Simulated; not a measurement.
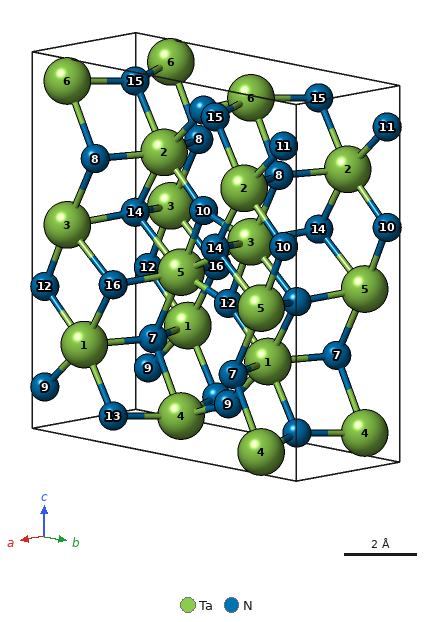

Fig. 1: The input geometry (ball-and-stick view of the cell 2 times as large as that of the calculation, set on its symmetry axes, seen at an oblique angle; atoms are numbered from 1 in the order of the input). An atom can appear more than once, as a periodic image. Near neighbours in the periodic cell (some may lie outside the picture): Ta has 6 N at 2.11 to 2.19 Å; Ta has 6 N at 2.00 to 2.34 Å and 1 Ta at 3.08 Å; N has 4 Ta at 2.10 to 2.34 Å; N has 3 Ta at 2.00 to 2.13 Å.

## Run report: Ta3N5, geometry relaxation (part 1 of 2)

System: Ta3N5 (Cmcm, 16 atoms in the cell).
Method: DFT r2SCAN, scalar-relativistic, plane waves, PAW.

The structure derives from an entry of the Crystallography Open Database. The run did not end well. It belongs to a series of runs on one base structure; here: volume × 1.10, shape and atoms relaxed. Figures and captions count atoms from 1; the log counts them from 0 in places.

## Input
```yaml
crystal:
  lattice:
    - [1.9920718787, -5.2967352362, 0.0]
    - [1.9920718787, 5.2967352362, 0.0]
    - [0.0, 0.0, 10.6626277673]
  atoms:
    - { symbol: Ta, position: [0.803004541, 0.196995459, 0.25] }
    - { symbol: Ta, position: [0.196995459, 0.803004541, 0.75] }
    - { symbol: Ta, position: [0.8673738309, 0.1326261691, 0.5588988999] }
    - { symbol: Ta, position: [0.1326261691, 0.8673738309, 0.0588988999] }
    - { symbol: Ta, position: [0.1326261691, 0.8673738309, 0.4411011001] }
    - { symbol: Ta, position: [0.8673738309, 0.1326261691, 0.9411011001] }
    - { symbol: "N", position: [0.238466324, 0.761533676, 0.25] }
    - { symbol: "N", position: [0.761533676, 0.238466324, 0.75] }
    - { symbol: "N", position: [0.9528979417, 0.0471020583, 0.1165940363] }
    - { symbol: "N", position: [0.0471020583, 0.9528979417, 0.6165940363] }
    - { symbol: "N", position: [0.0471020583, 0.9528979417, 0.8834059637] }
    - { symbol: "N", position: [0.9528979417, 0.0471020583, 0.3834059637] }
    - { symbol: "N", position: [0.6934055274, 0.3065944726, 0.0756180447] }
    - { symbol: "N", position: [0.3065944726, 0.6934055274, 0.5756180447] }
    - { symbol: "N", position: [0.3065944726, 0.6934055274, 0.9243819553] }
    - { symbol: "N", position: [0.6934055274, 0.3065944726, 0.4243819553] }
basis:
  ecutwfc: 500
kpoints:
  mp_grid: { grid: [8, 8, 4] }
hamiltonian:
  xc: r2scan
scf:
  occupations: { method: gaussian, width: 0.02 }
output:
  forces: true
  stress: true
  eigenvalues: true
  write_density: true
  write_potential: true
  elf: true
  volumetric_format: npy
relax:
  adjacent_minimum: "off"
  f_tol: 0.01
  max_steps: 30
  cell: { stress_tol: 0.1, fix: [volume] }
```

Machine: 4 threads of Intel Xeon @ 2.70GHz, 189 GiB of memory available, shared host.

Run as:
```bash
dft run input.yaml --threads 4 --pin off --max-ram 10240MiB --backend cpu --events-out ev --progress --plain --runs-dir out
```

## What the program printed
```
Engine: dft, x86_64-unknown-linux-gnu
Pseudopotentials: kind: paw
Pseudopotential: Ta, paw, valence charge 13, recommended cutoff 500 eV (meta_gga), Ta.paw
Pseudopotential: N, paw, valence charge 5, recommended cutoff 500 eV (meta_gga), N.paw
Functional definition: r2SCAN
  parameter k0 = 0.174
  parameter k1 = 0.065
  parameter a1 = 4.9479
  exchange = r2scan_x(k0 = k0, k1 = k1, a1 = a1)
  correlation = r2scan_c
Crystal: 16 atoms, lattice volume = 225.013 Å³
Basis set: ecut = 500 eV, 5747 PW (Γ), exchange–correlation on 180×180×320 points (64 copies of the dense FFT grid, shifted against one another)
Bands: 80, of which v1, the nominal top of the filled ones, is band 64 counted from 1 (63 counted from 0)
Symmetry: 8 space group operations
Space group: Cmcm (ITA 63), of the structure as read, at distance tolerance 6.1e-5 Å
k-points: 63 of 256
Non-local potential: Ta, projectors of the file, l = 0: 3, l = 1: 2, l = 2: 2, l = 3: 1
Non-local potential: N, projectors of the file, l = 0: 2, l = 1: 2, l = 2: 1
PAW form: soft (Blöchl's): semilocal exchange-correlation on the pseudo side does not see the compensation charge
PAW frozen core: Ta, regenerated for the run's functional (the file was generated under x = pbe(κ = 0.804, μ = 0.2195149727645171), c = pbe(β = 0.06672455060314922))
PAW frozen core: N, regenerated for the run's functional (the file was generated under x = pbe(κ = 0.804, μ = 0.2195149727645171), c = pbe(β = 0.06672455060314922))
PAW one-centre angular grid: Ta, 590 points (default); XC on 160 Gauss nodes
PAW one-centre angular grid: N, 302 points (default); XC on 160 Gauss nodes
Initial density: superposition of atomic densities (neutral atoms: chi_scale 0, normalization atom), corrected by the library's trained network
Initial wavefunctions: pseudopotential atomic-orbital guess
Functional: x = r2scan, c = r2scan; τ floored in thin density (d = 2e-4 eV/Å³)
SCF iter   1: F=—  HF=-63532.840207 eV  |F-HF|=—  |Δ(HF+E_count)|=         —  Δρ=1.19e-2  dr2=3.56e-1  dr2_τ=1.16e0  ethr=1.77e-3  ⟨swp⟩=6.4  Hψ=19108  notcnv=0  defer=121
preconditioner: auto → Resta (q_TF=auto, 2.483 Å⁻¹)  ε∞=6.5  [insulator: Δε(μ)=1.693 eV  Ē_g=9.410 eV  σ=0.020 eV  W_gap=1.00  n_scr=68 (ndim 8)  ℏωp=22.1 eV  f_vac=0.072  D(μ)=0.00/eV (n_scr^D=0)  ε∞_Penn≈6.5]
SCF iter   2: F=—  HF=-63533.000225 eV  |F-HF|=—  |Δ(HF+E_count)|=   1.60e-1  Δρ=6.40e-3  dr2=4.02e-2  dr2_τ=1.59e-2  ethr=2.78e-4  ⟨swp⟩=2.2  Hψ=8691  notcnv=0  defer=608
SCF iter   3: F=—  HF=-63533.005544 eV  |F-HF|=—  |Δ(HF+E_count)|=   5.32e-3  Δρ=2.69e-3  dr2=1.06e-2  dr2_τ=1.19e-3  ethr=3.14e-5  ⟨swp⟩=3.0  Hψ=7326  notcnv=0  defer=608
SCF iter   4: F=—  HF=-63533.006592 eV  |F-HF|=—  |Δ(HF+E_count)|=   1.05e-3  Δρ=4.53e-4  dr2=3.91e-4  dr2_τ=9.53e-5  ethr=8.27e-6  ⟨swp⟩=2.0  Hψ=6599  notcnv=0  defer=608
SCF iter   5: F=—  HF=-63533.006654 eV  |F-HF|=—  |Δ(HF+E_count)|=   6.21e-5  Δρ=1.70e-4  dr2=7.96e-5  dr2_τ=8.31e-6  ethr=3.06e-7  ⟨swp⟩=2.0  Hψ=6952  notcnv=0  defer=608
SCF iter   6: F=—  HF=-63533.006523 eV  |F-HF|=—  |Δ(HF+E_count)|=   1.31e-4  Δρ=6.21e-5  dr2=1.30e-5  dr2_τ=1.05e-6  ethr=6.22e-8  ⟨swp⟩=2.0  Hψ=6366  notcnv=0  defer=608
SCF iter   7: F=—  HF=-63533.006525 eV  |F-HF|=—  |Δ(HF+E_count)|=   2.58e-6  Δρ=1.78e-5  dr2=1.29e-6  dr2_τ=1.38e-7  ethr=1.02e-8  ⟨swp⟩=2.0  Hψ=6960  notcnv=0  defer=608
SCF iter   8: F=—  HF=-63533.006526 eV  |F-HF|=—  |Δ(HF+E_count)|=   3.89e-7  Δρ=6.69e-6  dr2=1.56e-7  dr2_τ=1.43e-8  ethr=1.01e-9  ⟨swp⟩=2.0  Hψ=6497  notcnv=0  defer=608
SCF iter   9: F=-63533.006526 eV  HF=-63533.006526 eV  |F-HF|=2.36e-8  |Δ(HF+E_count)|=   5.87e-8  Δρ=3.93e-6  dr2=4.27e-8  dr2_τ=5.14e-9  ethr=7.81e-11  ⟨swp⟩=17.5  Hψ=37464  notcnv=0
SCF 1 converged in 9 iterations: F = -63533.006526 eV  dr2 = 4.27e-8
  greatest PAW one-centre occupation: 0.998 electrons in one spin orbital (limit 2), on the Ta atom at site 5 (counted from 0), in its partial waves of l = 0
relax step   1: F+E_penalty+E_count = -63533.00652569 eV  Δ(F+E_penalty+E_count) = +0.000e0 eV  max|allowed force component| = 3.064e-1 eV/Å  Δτ_max = 0.0000 Å  P = -20.611 GPa  Ω = 225.013 Å³  fix = [volume]  reactions: volume -20.611 GPa  (9 SCF iters, dr2 threshold 1.00e-7 eV, accepted)
Basis set: ecut = 500 eV, 5727 PW (Γ), exchange–correlation on 180×180×320 points (64 copies of the dense FFT grid, shifted against one another)
Initial density: handed on by an earlier stage of this run
Initial wavefunctions: those handed on with the density
iter 1 solved again at ethr=8.54e-6 eV; its pass at ethr=3.10e-3 eV (dr2=1.09e-2 eV) is discarded
SCF iter   1: F=—  HF=-63532.996124 eV  |F-HF|=—  |Δ(HF+E_count)|=         —  Δρ=2.57e-3  dr2=1.12e-2  dr2_τ=1.25e-1  ethr=8.54e-6  ⟨swp⟩=5.0  Hψ=22150  notcnv=0  defer=26
preconditioner: auto → Resta (q_TF=auto, 2.483 Å⁻¹)  ε∞=6.7  [insulator: Δε(μ)=1.597 eV  Ē_g=9.298 eV  σ=0.020 eV  W_gap=1.00  n_scr=68 (ndim 8)  ℏωp=22.1 eV  f_vac=0.072  D(μ)=0.00/eV (n_scr^D=0)  ε∞_Penn≈6.7]
SCF iter   2: F=—  HF=-63533.013397 eV  |F-HF|=—  |Δ(HF+E_count)|=   1.73e-2  Δρ=1.46e-3  dr2=4.03e-3  dr2_τ=3.08e-4  ethr=8.54e-6  ⟨swp⟩=2.1  Hψ=9530  notcnv=0  defer=1
SCF iter   3: F=—  HF=-63533.013319 eV  |F-HF|=—  |Δ(HF+E_count)|=   7.83e-5  Δρ=6.05e-4  dr2=7.94e-4  dr2_τ=1.92e-4  ethr=3.15e-6  ⟨swp⟩=2.0  Hψ=7161  notcnv=0  defer=1
SCF iter   4: F=—  HF=-63533.013141 eV  |F-HF|=—  |Δ(HF+E_count)|=   1.78e-4  Δρ=1.50e-4  dr2=3.21e-5  dr2_τ=5.04e-6  ethr=6.20e-7  ⟨swp⟩=2.0  Hψ=7563  notcnv=0  defer=1
SCF iter   5: F=—  HF=-63533.013163 eV  |F-HF|=—  |Δ(HF+E_count)|=   2.12e-5  Δρ=5.16e-5  dr2=6.89e-6  dr2_τ=6.53e-7  ethr=2.51e-8  ⟨swp⟩=2.0  Hψ=8344  notcnv=0
SCF iter   6: F=—  HF=-63533.013166 eV  |F-HF|=—  |Δ(HF+E_count)|=   3.35e-6  Δρ=2.57e-5  dr2=1.80e-6  dr2_τ=2.22e-7  ethr=1.25e-9  ⟨swp⟩=18.2  Hψ=48756  notcnv=0
SCF iter   7: F=-63533.013166 eV  HF=-63533.013166 eV  |F-HF|=1.68e-8  |Δ(HF+E_count)|=   1.89e-7  Δρ=8.33e-6  dr2=2.17e-7  dr2_τ=2.35e-8  ethr=1.25e-9  ⟨swp⟩=10.8  Hψ=36731  notcnv=0
SCF 2 converged in 7 iterations: F = -63533.013166 eV  dr2 = 2.17e-7
  greatest PAW one-centre occupation: 0.998 electrons in one spin orbital (limit 2), on the Ta atom at site 4 (counted from 0), in its partial waves of l = 0
relax step   2: F+E_penalty+E_count = -63533.01316581 eV  Δ(F+E_penalty+E_count) = -6.640e-3 eV  max|allowed force component| = 1.958e-1 eV/Å  Δτ_max = 0.0224 Å  P = -19.938 GPa  Ω = 225.013 Å³  energy of the carried Pulay correction = +5.081e-17 eV  fix = [volume]  reactions: volume -19.938 GPa  (7 SCF iters, dr2 threshold 1.60e-6 eV, accepted)
iter 1 solved again at ethr=1.46e-6 eV; its pass at ethr=3.10e-3 eV (dr2=1.87e-3 eV) is discarded
SCF iter   1: F=—  HF=-63533.015022 eV  |F-HF|=—  |Δ(HF+E_count)|=         —  Δρ=1.23e-3  dr2=1.90e-3  dr2_τ=3.33e-2  ethr=1.46e-6  ⟨swp⟩=3.8  Hψ=22621  notcnv=0  defer=9
preconditioner: auto → Resta (q_TF=auto, 2.483 Å⁻¹)  ε∞=6.7  [insulator: Δε(μ)=1.594 eV  Ē_g=9.293 eV  σ=0.020 eV  W_gap=1.00  n_scr=68 (ndim 8)  ℏωp=22.1 eV  f_vac=0.072  D(μ)=0.00/eV (n_scr^D=0)  ε∞_Penn≈6.7]
SCF iter   2: F=—  HF=-63533.022417 eV  |F-HF|=—  |Δ(HF+E_count)|=   7.40e-3  Δρ=6.96e-4  dr2=5.18e-4  dr2_τ=7.54e-5  ethr=1.46e-6  ⟨swp⟩=2.0  Hψ=9644  notcnv=0  defer=1
SCF iter   3: F=—  HF=-63533.022350 eV  |F-HF|=—  |Δ(HF+E_count)|=   6.73e-5  Δρ=2.99e-4  dr2=1.19e-4  dr2_τ=1.52e-5  ethr=4.05e-7  ⟨swp⟩=2.1  Hψ=7526  notcnv=0  defer=1
SCF iter   4: F=—  HF=-63533.022383 eV  |F-HF|=—  |Δ(HF+E_count)|=   3.29e-5  Δρ=5.79e-5  dr2=6.39e-6  dr2_τ=1.52e-6  ethr=9.30e-8  ⟨swp⟩=2.0  Hψ=7573  notcnv=0
SCF iter   5: F=-63533.022385 eV  HF=-63533.022384 eV  |F-HF|=2.79e-7  |Δ(HF+E_count)|=   1.39e-6  Δρ=1.97e-5  dr2=6.86e-7  dr2_τ=8.76e-8  ethr=1.25e-9  ⟨swp⟩=17.6  Hψ=48363  notcnv=0
SCF 3 converged in 5 iterations: F = -63533.022385 eV  dr2 = 6.86e-7
relax step   3: F+E_penalty+E_count = -63533.02238464 eV  Δ(F+E_penalty+E_count) = -9.219e-3 eV  max|allowed force component| = 1.628e-1 eV/Å  Δτ_max = 0.0085 Å  P = -20.061 GPa  Ω = 225.013 Å³  energy of the carried Pulay correction = +2.540e-17 eV  fix = [volume]  reactions: volume -20.061 GPa  (5 SCF iters, dr2 threshold 1.60e-6 eV, accepted)
Basis set: ecut = 500 eV, 5735 PW (Γ), exchange–correlation on 180×180×320 points (64 copies of the dense FFT grid, shifted against one another)
iter 1 solved again at ethr=1.83e-5 eV; its pass at ethr=3.10e-3 eV (dr2=2.34e-2 eV) is discarded
SCF iter   1: F=—  HF=-63532.945737 eV  |F-HF|=—  |Δ(HF+E_count)|=         —  Δρ=3.62e-3  dr2=2.36e-2  dr2_τ=2.52e-1  ethr=1.83e-5  ⟨swp⟩=5.4  Hψ=22164  notcnv=0  defer=12
preconditioner: auto → Resta (q_TF=auto, 2.483 Å⁻¹)  ε∞=6.6  [insulator: Δε(μ)=1.616 eV  Ē_g=9.324 eV  σ=0.020 eV  W_gap=1.00  n_scr=68 (ndim 8)  ℏωp=22.1 eV  f_vac=0.072  D(μ)=0.00/eV (n_scr^D=0)  ε∞_Penn≈6.6]
SCF iter   2: F=—  HF=-63533.023263 eV  |F-HF|=—  |Δ(HF+E_count)|=   7.75e-2  Δρ=1.91e-3  dr2=4.90e-3  dr2_τ=4.42e-4  ethr=1.83e-5  ⟨swp⟩=2.3  Hψ=9733  notcnv=0  defer=2
SCF iter   3: F=—  HF=-63533.022808 eV  |F-HF|=—  |Δ(HF+E_count)|=   4.55e-4  Δρ=6.19e-4  dr2=7.10e-4  dr2_τ=1.83e-4  ethr=3.83e-6  ⟨swp⟩=2.0  Hψ=7196  notcnv=0  defer=1
SCF iter   4: F=—  HF=-63533.022638 eV  |F-HF|=—  |Δ(HF+E_count)|=   1.70e-4  Δρ=1.62e-4  dr2=4.66e-5  dr2_τ=7.30e-6  ethr=5.55e-7  ⟨swp⟩=2.0  Hψ=7370  notcnv=0  defer=1
SCF iter   5: F=—  HF=-63533.022653 eV  |F-HF|=—  |Δ(HF+E_count)|=   1.48e-5  Δρ=6.85e-5  dr2=9.61e-6  dr2_τ=9.15e-7  ethr=3.64e-8  ⟨swp⟩=2.4  Hψ=8270  notcnv=0  defer=1
SCF iter   6: F=-63533.022656 eV  HF=-63533.022657 eV  |F-HF|=6.90e-7  |Δ(HF+E_count)|=   3.80e-6  Δρ=2.39e-5  dr2=1.55e-6  dr2_τ=2.77e-7  ethr=1.25e-9  ⟨swp⟩=15.2  Hψ=48404  notcnv=0
SCF 4 converged in 6 iterations: F = -63533.022656 eV  dr2 = 1.55e-6
  Residual-converged pass: ⟨swp⟩=1.0  Hψ=5294  notcnv=0  max |occ|·‖R‖ = 7.0e-9 eV (tolerance 1.0e-8 eV)  dr2=1.55e-6  dr2_τ=2.77e-7  dr2_onsite=6.95e-8  max |Δocc| = 0.0e0
relax step   4: F+E_penalty+E_count = -63533.02265609 eV  Δ(F+E_penalty+E_count) = -2.715e-4 eV  max|allowed force component| = 2.170e-1 eV/Å  Δτ_max = 0.0311 Å  P = -19.476 GPa  Ω = 225.013 Å³  energy of the carried Pulay correction = +5.081e-17 eV  fix = [volume]  reactions: volume -19.476 GPa  (6 SCF iters, dr2 threshold 1.60e-6 eV, accepted)
iter 1 solved again at ethr=2.44e-6 eV; its pass at ethr=3.10e-3 eV (dr2=3.13e-3 eV) is discarded
SCF iter   1: F=—  HF=-63533.025243 eV  |F-HF|=—  |Δ(HF+E_count)|=         —  Δρ=1.30e-3  dr2=3.21e-3  dr2_τ=1.41e-2  ethr=2.44e-6  ⟨swp⟩=4.7  Hψ=22917  notcnv=0  defer=17
preconditioner: auto → Resta (q_TF=auto, 2.483 Å⁻¹)  ε∞=6.6  [insulator: Δε(μ)=1.627 eV  Ē_g=9.325 eV  σ=0.020 eV  W_gap=1.00  n_scr=68 (ndim 8)  ℏωp=22.1 eV  f_vac=0.072  D(μ)=0.00/eV (n_scr^D=0)  ε∞_Penn≈6.6]
SCF iter   2: F=—  HF=-63533.029773 eV  |F-HF|=—  |Δ(HF+E_count)|=   4.53e-3  Δρ=6.74e-4  dr2=7.88e-4  dr2_τ=4.39e-5  ethr=2.44e-6  ⟨swp⟩=2.0  Hψ=9496  notcnv=0  defer=4
SCF iter   3: F=—  HF=-63533.029560 eV  |F-HF|=—  |Δ(HF+E_count)|=   2.13e-4  Δρ=1.87e-4  dr2=7.13e-5  dr2_τ=1.23e-5  ethr=6.16e-7  ⟨swp⟩=2.6  Hψ=7469  notcnv=0  defer=4
SCF iter   4: F=—  HF=-63533.029575 eV  |F-HF|=—  |Δ(HF+E_count)|=   1.52e-5  Δρ=5.61e-5  dr2=7.99e-6  dr2_τ=7.84e-7  ethr=5.57e-8  ⟨swp⟩=2.0  Hψ=7434  notcnv=0  defer=4
SCF iter   5: F=—  HF=-63533.029578 eV  |F-HF|=—  |Δ(HF+E_count)|=   2.99e-6  Δρ=3.41e-5  dr2=2.81e-6  dr2_τ=4.37e-7  ethr=1.25e-9  ⟨swp⟩=17.8  Hψ=48730  notcnv=0
SCF iter   6: F=-63533.029578 eV  HF=-63533.029578 eV  |F-HF|=7.23e-8  |Δ(HF+E_count)|=   1.95e-8  Δρ=9.96e-6  dr2=2.76e-7  dr2_τ=4.23e-8  ethr=1.25e-9  ⟨swp⟩=11.5  Hψ=37465  notcnv=0
SCF 5 converged in 6 iterations: F = -63533.029578 eV  dr2 = 2.76e-7
relax step   5: F+E_penalty+E_count = -63533.02957836 eV  Δ(F+E_penalty+E_count) = -6.922e-3 eV  max|allowed force component| = 8.323e-2 eV/Å  Δτ_max = 0.0054 Å  P = -19.546 GPa  Ω = 225.013 Å³  energy of the carried Pulay correction = +5.081e-17 eV  fix = [volume]  reactions: volume -19.546 GPa  (6 SCF iters, dr2 threshold 1.60e-6 eV, accepted)
iter 1 solved again at ethr=3.76e-7 eV; its pass at ethr=3.10e-3 eV (dr2=4.81e-4 eV) is discarded
SCF iter   1: F=—  HF=-63533.028400 eV  |F-HF|=—  |Δ(HF+E_count)|=         —  Δρ=5.47e-4  dr2=4.92e-4  dr2_τ=6.14e-3  ethr=3.76e-7  ⟨swp⟩=3.0  Hψ=17983  notcnv=0
preconditioner: auto → Resta (q_TF=auto, 2.483 Å⁻¹)  ε∞=6.6  [insulator: Δε(μ)=1.622 eV  Ē_g=9.320 eV  σ=0.020 eV  W_gap=1.00  n_scr=68 (ndim 8)  ℏωp=22.1 eV  f_vac=0.072  D(μ)=0.00/eV (n_scr^D=0)  ε∞_Penn≈6.6]
SCF iter   2: F=—  HF=-63533.030342 eV  |F-HF|=—  |Δ(HF+E_count)|=   1.94e-3  Δρ=3.01e-4  dr2=1.11e-4  dr2_τ=9.87e-6  ethr=3.76e-7  ⟨swp⟩=2.0  Hψ=8689  notcnv=0
SCF iter   3: F=—  HF=-63533.030175 eV  |F-HF|=—  |Δ(HF+E_count)|=   1.67e-4  Δρ=8.97e-5  dr2=2.18e-5  dr2_τ=4.73e-6  ethr=8.66e-8  ⟨swp⟩=2.0  Hψ=7343  notcnv=0
SCF iter   4: F=—  HF=-63533.030174 eV  |F-HF|=—  |Δ(HF+E_count)|=   1.64e-6  Δρ=3.23e-5  dr2=2.01e-6  dr2_τ=4.15e-7  ethr=1.70e-8  ⟨swp⟩=2.0  Hψ=7368  notcnv=0
SCF iter   5: F=-63533.030174 eV  HF=-63533.030174 eV  |F-HF|=7.17e-8  |Δ(HF+E_count)|=   4.14e-7  Δρ=1.21e-5  dr2=3.43e-7  dr2_τ=2.00e-8  ethr=3.38e-10  ⟨swp⟩=17.1  Hψ=45294  notcnv=0
the search or the solves at the SCF's close seem to have found levels that the self-consistency loop had missed (the run counts 1). By its estimate they hold under 1e-12 electrons; where the run keeps them, the occupations were computed again with them
SCF 6 converged in 5 iterations: F = -63533.030174 eV  dr2 = 3.43e-7
relax step   6: F+E_penalty+E_count = -63533.03017404 eV  Δ(F+E_penalty+E_count) = -5.957e-4 eV  max|allowed force component| = 1.645e-2 eV/Å  Δτ_max = 0.0041 Å  P = -19.651 GPa  Ω = 225.013 Å³  energy of the carried Pulay correction = +2.540e-17 eV  fix = [volume]  reactions: volume -19.651 GPa  (5 SCF iters, dr2 threshold 4.33e-7 eV, accepted)
Basis set: ecut = 500 eV, 5743 PW (Γ), exchange–correlation on 180×180×320 points (64 copies of the dense FFT grid, shifted against one another)
iter 1 solved again at ethr=1.09e-7 eV; its pass at ethr=3.10e-3 eV (dr2=1.39e-4 eV) is discarded
SCF iter   1: F=—  HF=-63533.029761 eV  |F-HF|=—  |Δ(HF+E_count)|=         —  Δρ=2.93e-4  dr2=1.45e-4  dr2_τ=1.98e-3  ethr=1.09e-7  ⟨swp⟩=3.3  Hψ=20312  notcnv=0
SCF iter   2: F=—  HF=-63533.030400 eV  |F-HF|=—  |Δ(HF+E_count)|=   6.39e-4  Δρ=1.56e-4  dr2=2.58e-5  dr2_τ=3.05e-6  ethr=1.09e-7  ⟨swp⟩=2.0  Hψ=9067  notcnv=0
SCF iter   3: F=—  HF=-63533.030403 eV  |F-HF|=—  |Δ(HF+E_count)|=   2.84e-6  Δρ=4.56e-5  dr2=3.08e-6  dr2_τ=9.18e-7  ethr=2.02e-8  ⟨swp⟩=2.0  Hψ=7044  notcnv=0
SCF iter   4: F=—  HF=-63533.030250 eV  |F-HF|=—  |Δ(HF+E_count)|=   1.53e-4  Δρ=1.16e-5  dr2=2.46e-7  dr2_τ=5.68e-8  ethr=2.41e-9  ⟨swp⟩=2.0  Hψ=7478  notcnv=0
SCF iter   5: F=—  HF=-63533.030250 eV  |F-HF|=—  |Δ(HF+E_count)|=   5.13e-8  Δρ=4.71e-6  dr2=3.82e-8  dr2_τ=3.71e-9  ethr=1.92e-10  ⟨swp⟩=2.0  Hψ=8527  notcnv=0
SCF iter   6: F=-63533.030250 eV  HF=-63533.030250 eV  |F-HF|=1.87e-9  |Δ(HF+E_count)|=   1.74e-8  Δρ=1.32e-6  dr2=5.18e-9  dr2_τ=6.10e-10  ethr=1.32e-11  ⟨swp⟩=14.3  Hψ=37375  notcnv=0
SCF 7 converged in 6 iterations: F = -63533.030250 eV  dr2 = 5.18e-9
relax step   7: F+E_penalty+E_count = -63533.03024969 eV  Δ(F+E_penalty+E_count) = -7.566e-5 eV  max|allowed force component| = 3.077e-3 eV/Å  Δτ_max = 0.0032 Å  P = -19.622 GPa  Ω = 225.013 Å³  fix = [volume]  reactions: volume -19.622 GPa  (6 SCF iters, dr2 threshold 1.69e-8 eV, accepted)
```

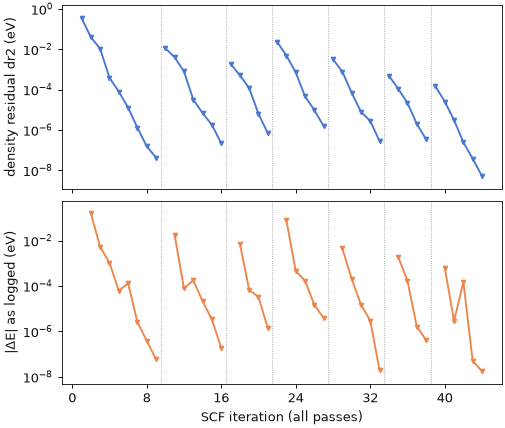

Fig. 2: Convergence of the self-consistent field: density residual dr2 and size of the energy change against the SCF iteration. The dotted lines part the SCF passes of the relaxation: geometry steps, rejected trials and re-solves on a re-selected basis. The 7 passes take 5 to 9 iterations each, 44 in all.

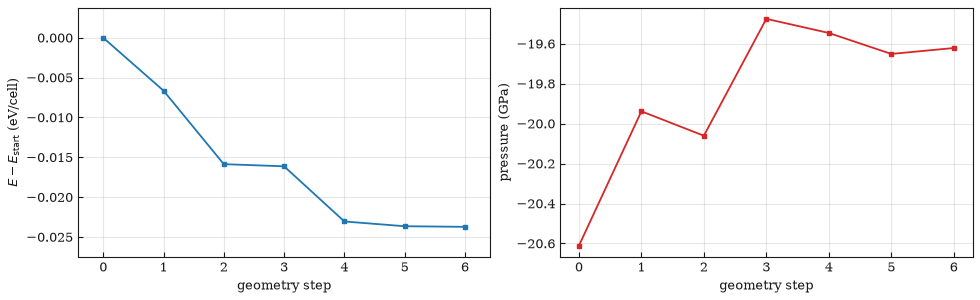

Fig. 3: Progress of the relaxation, step by step (the first geometry is step 0 here and step 1 in the log).

Time and hardware: the r2SCAN fixed-volume relaxation behind this (16 atoms in its input) was stopped at its time limit after 6.3 min of wall time on 4 threads of Intel Xeon at 2.7 GHz. The machine was shared, and the program was a development build.
